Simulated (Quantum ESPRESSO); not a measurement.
# Run report: TiNi, relaxation of cell and atoms (part 2 of 2)

Continued. System: TiNi (2 atoms in the cell). Method: Kohn-Sham DFT of a periodic cell, PBEsol, DFT+U, GBRV 1.5 PBEsol, spin-polarised (Quantum ESPRESSO 7.5); cutoff 612.26 eV, 6×6×6 k-mesh, fermi-dirac of 0.05 eV, collinear spins. The structure derives from a Materials Project entry. The run did not end well.

## What the program printed, continued
```
     Number of occupied Hubbard levels =    7.8135

     negative rho (up, down):  2.108E-04 2.986E-04

     total energy              =    -444.88589947 Ry
     estimated scf accuracy    <      60.44048776 Ry

     total magnetization       =     1.66 Bohr mag/cell
     absolute magnetization    =     1.67 Bohr mag/cell

     iteration #  2     ecut=    45.00 Ry     beta= 0.30
     Davidson diagonalization with overlap
     ethr =  1.00E-02,  avg # of iterations =  3.1

     negative rho (up, down):  2.750E-04 3.455E-04

     total energy              =    -461.41533054 Ry
     estimated scf accuracy    <      21.74102162 Ry

     total magnetization       =     0.23 Bohr mag/cell
     absolute magnetization    =     0.23 Bohr mag/cell

     iteration #  3     ecut=    45.00 Ry     beta= 0.30
     Davidson diagonalization with overlap
     ethr =  1.00E-02,  avg # of iterations =  2.0

     negative rho (up, down):  3.351E-04 3.931E-04

     total energy              =    -461.19141162 Ry
     estimated scf accuracy    <       6.36560755 Ry

     total magnetization       =     0.31 Bohr mag/cell
     absolute magnetization    =     0.31 Bohr mag/cell

     iteration #  4     ecut=    45.00 Ry     beta= 0.30
     Davidson diagonalization with overlap
     ethr =  1.00E-02,  avg # of iterations =  1.6

     negative rho (up, down):  3.417E-04 7.024E-04

     total energy              =    -461.74094057 Ry
     estimated scf accuracy    <       0.87110539 Ry

     total magnetization       =     0.86 Bohr mag/cell
     absolute magnetization    =     0.86 Bohr mag/cell

     iteration #  5     ecut=    45.00 Ry     beta= 0.30
     Davidson diagonalization with overlap
     ethr =  2.90E-03,  avg # of iterations =  2.4

     negative rho (up, down):  3.373E-04 6.593E-04

     total energy              =    -461.85445930 Ry
     estimated scf accuracy    <       4.97860048 Ry

     total magnetization       =     0.77 Bohr mag/cell
     absolute magnetization    =     0.77 Bohr mag/cell

     iteration #  6     ecut=    45.00 Ry     beta= 0.30
     Davidson diagonalization with overlap
     ethr =  2.90E-03,  avg # of iterations =  2.0

     negative rho (up, down):  2.428E-04 6.013E-04

     total energy              =    -461.92110567 Ry
     estimated scf accuracy    <       1.36943962 Ry

     total magnetization       =     1.01 Bohr mag/cell
     absolute magnetization    =     1.01 Bohr mag/cell

     iteration #  7     ecut=    45.00 Ry     beta= 0.30
     Davidson diagonalization with overlap
     ethr =  2.90E-03,  avg # of iterations =  1.1

     negative rho (up, down):  2.536E-04 8.107E-04

     total energy              =    -461.70117097 Ry
     estimated scf accuracy    <       0.84011145 Ry

     total magnetization       =     0.97 Bohr mag/cell
     absolute magnetization    =     0.97 Bohr mag/cell

     iteration #  8     ecut=    45.00 Ry     beta= 0.30
     Davidson diagonalization with overlap
     ethr =  2.80E-03,  avg # of iterations =  1.5

     negative rho (up, down):  2.409E-04 7.839E-04

     total energy              =    -461.96099588 Ry
     estimated scf accuracy    <       2.23174879 Ry

     total magnetization       =     2.01 Bohr mag/cell
     absolute magnetization    =     2.02 Bohr mag/cell

     iteration #  9     ecut=    45.00 Ry     beta= 0.30
     Davidson diagonalization with overlap
     ethr =  2.80E-03,  avg # of iterations =  1.0

     negative rho (up, down):  2.376E-04 7.398E-04

     total energy              =    -461.87369689 Ry
     estimated scf accuracy    <       1.83148059 Ry

     total magnetization       =     1.97 Bohr mag/cell
     absolute magnetization    =     1.98 Bohr mag/cell

     iteration # 10     ecut=    45.00 Ry     beta= 0.30
     Davidson diagonalization with overlap
     ethr =  2.80E-03,  avg # of iterations =  1.0

     negative rho (up, down):  2.354E-04 7.622E-04

     total energy              =    -461.92946920 Ry
     estimated scf accuracy    <       0.35111824 Ry

     total magnetization       =     1.25 Bohr mag/cell
     absolute magnetization    =     1.27 Bohr mag/cell

[... 145 further cycles ...]
     iteration #111     ecut=    45.00 Ry     beta= 0.30
     Davidson diagonalization with overlap
     ethr =  7.95E-09,  avg # of iterations =  1.0

     negative rho (up, down):  1.941E-04 8.181E-04

     total energy              =    -461.87816839 Ry
     estimated scf accuracy    <       0.00000599 Ry

     total magnetization       =     1.27 Bohr mag/cell
     absolute magnetization    =     1.29 Bohr mag/cell

     iteration #112     ecut=    45.00 Ry     beta= 0.30
     Davidson diagonalization with overlap
     ethr =  7.95E-09,  avg # of iterations =  1.0

     negative rho (up, down):  1.942E-04 8.180E-04

     total energy              =    -461.87816841 Ry
     estimated scf accuracy    <       0.00000569 Ry

     total magnetization       =     1.27 Bohr mag/cell
     absolute magnetization    =     1.29 Bohr mag/cell

     iteration #113     ecut=    45.00 Ry     beta= 0.30
     Davidson diagonalization with overlap
     ethr =  7.95E-09,  avg # of iterations =  1.0

     negative rho (up, down):  1.946E-04 8.164E-04

     total energy              =    -461.87816459 Ry
     estimated scf accuracy    <       0.00000565 Ry

     total magnetization       =     1.27 Bohr mag/cell
     absolute magnetization    =     1.29 Bohr mag/cell

     iteration #114     ecut=    45.00 Ry     beta= 0.30
     Davidson diagonalization with overlap
     ethr =  7.95E-09,  avg # of iterations =  1.4

     negative rho (up, down):  1.953E-04 8.137E-04

     total energy              =    -461.87815797 Ry
     estimated scf accuracy    <       0.00000556 Ry

     total magnetization       =     1.26 Bohr mag/cell
     absolute magnetization    =     1.28 Bohr mag/cell

     iteration #115     ecut=    45.00 Ry     beta= 0.30
     Davidson diagonalization with overlap
     ethr =  7.95E-09,  avg # of iterations =  1.8

     negative rho (up, down):  1.912E-04 8.290E-04

     total energy              =    -461.87796399 Ry
     estimated scf accuracy    <       0.00000574 Ry

     total magnetization       =     1.25 Bohr mag/cell
     absolute magnetization    =     1.27 Bohr mag/cell

     iteration #116     ecut=    45.00 Ry     beta= 0.30
     Davidson diagonalization with overlap
     ethr =  7.95E-09,  avg # of iterations =  2.9

     negative rho (up, down):  1.972E-04 8.067E-04

     total energy              =    -461.87766815 Ry
     estimated scf accuracy    <       0.00003477 Ry

     total magnetization       =     1.33 Bohr mag/cell
     absolute magnetization    =     1.35 Bohr mag/cell

     iteration #117     ecut=    45.00 Ry     beta= 0.30
     Davidson diagonalization with overlap
     ethr =  7.95E-09,  avg # of iterations =  3.2

     negative rho (up, down):  1.981E-04 8.035E-04

     total energy              =    -461.87814011 Ry
     estimated scf accuracy    <       0.00001689 Ry

     total magnetization       =     1.22 Bohr mag/cell
     absolute magnetization    =     1.23 Bohr mag/cell

     iteration #118     ecut=    45.00 Ry     beta= 0.30
     Davidson diagonalization with overlap
     ethr =  7.95E-09,  avg # of iterations =  1.9

     negative rho (up, down):  1.952E-04 8.141E-04

     total energy              =    -461.87806712 Ry
     estimated scf accuracy    <       0.00002804 Ry

     total magnetization       =     1.21 Bohr mag/cell
     absolute magnetization    =     1.22 Bohr mag/cell

     iteration #119     ecut=    45.00 Ry     beta= 0.30
     Davidson diagonalization with overlap
     ethr =  7.95E-09,  avg # of iterations =  2.5

     negative rho (up, down):  1.935E-04 8.205E-04

     total energy              =    -461.87813295 Ry
     estimated scf accuracy    <       0.00000645 Ry

     total magnetization       =     1.25 Bohr mag/cell
     absolute magnetization    =     1.27 Bohr mag/cell

     iteration #120     ecut=    45.00 Ry     beta= 0.30
     Davidson diagonalization with overlap
     ethr =  7.95E-09,  avg # of iterations =  2.4

     negative rho (up, down):  1.922E-04 8.254E-04

     total energy              =    -461.87815376 Ry
     estimated scf accuracy    <       0.00000747 Ry

     total magnetization       =     1.28 Bohr mag/cell
     absolute magnetization    =     1.30 Bohr mag/cell

     End of self-consistent calculation

     convergence NOT achieved after 120 iterations: stopping

=------------------------------------------------------------------------------=
   JOB DONE.
=------------------------------------------------------------------------------=
```

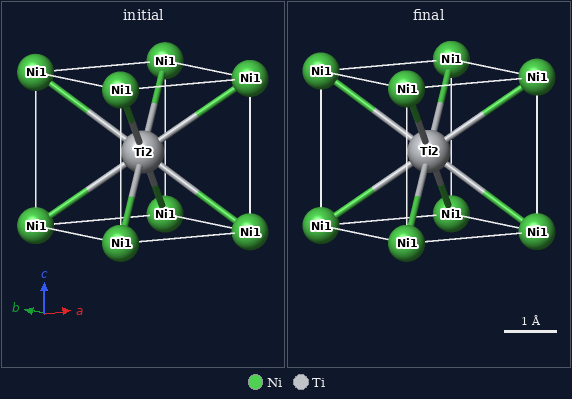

**Figure 1.** Before (left) and after (right) the relaxation, at one scale (ball-and-stick view of the cell of the calculation, seen at an oblique angle). The relaxation stopped without meeting its thresholds, so the last structure isn't shown to be converged. The atoms keep their places relative to the cell (all moves are under 0.005 Å). Cell: a = b = c 2.988 → 3.011 Å (+0.8 %). Volume +2.3 %. Among the contacts that change: Ni1–Ti2 2.588 → 2.607 Å. The space group stays Pm-3m (No. 221). (Atoms are counted from 1 in the order of the input.)

This output came from the following input.

## The input
```
&CONTROL
  calculation = 'vc-relax'
  prefix = 'pwscf'
  outdir = './tmp'
  pseudo_dir = './pseudo'
  tprnfor = .true.
  tstress = .true.
  disk_io = 'low'
  nstep = 40
  forc_conv_thr = 0.0004
  etot_conv_thr = 1d-05
/
&SYSTEM
  ibrav = 0
  nat = 2
  ntyp = 2
  ecutwfc = 45
  ecutrho = 360
  nbnd = 25
  occupations = 'smearing'
  smearing = 'fd'
  degauss = 0.00367493
  nspin = 2
  starting_magnetization(1) = 0.0556
  starting_magnetization(2) = 0.0833
/
&ELECTRONS
  conv_thr = 4d-10
  electron_maxstep = 120
  mixing_beta = 0.3
/
&IONS
  ion_dynamics = 'bfgs'
/
&CELL
  cell_dynamics = 'bfgs'
  press = 0
  press_conv_thr = 0.3
/
ATOMIC_SPECIES
Ni    58.6934 ni_pbesol_v1.4.uspp.F.UPF
Ti    47.8670 ti_pbesol_v1.4.uspp.F.UPF
CELL_PARAMETERS angstrom
   2.9880661300    0.0000000000    0.0000000000
   0.0000000000    2.9880661300    0.0000000000
   0.0000000000    0.0000000000    2.9880661300
ATOMIC_POSITIONS crystal
Ni     0.0000000000    0.0000000000    0.0000000000
Ti     0.5000000000    0.5000000000    0.5000000000
K_POINTS automatic
6 6 6 0 0 0
HUBBARD {ortho-atomic}
U Ni-3d 4.0
U Ti-3d 4.0
```

Launch command:
```bash
OMP_NUM_THREADS=1 mpirun -n 2 pw.x -nk 2 -in pw.in > pw.out
```

## What the run reported

```tsv
quantity	value
outcome	not converged
space group (tolerance 0.01 Å)	Pm-3m (221)
electrons treated	30
free energy	−6284.1724 eV
gap on the k-point mesh	none (metallic)
net moment of the cell	1.28 μB
integrated absolute moment	1.30 μB
final volume	27.29 Å³
final cell	a = 3.011 Å, b = 3.011 Å, c = 3.011 Å, α = 90.00°, β = 90.00°, γ = 90.00°
hardware	2 threads of Arm Neoverse V2, 24 GiB of memory available, shared host
wall time	97 s (CPU time 3.2 min)
peak memory	0.2 GiB
```

## Diagnosis

The run did not converge. Its last values aren't those of a finished run. Notes on the run: negative rho. Points of doubt noted for this run: coarse mesh.
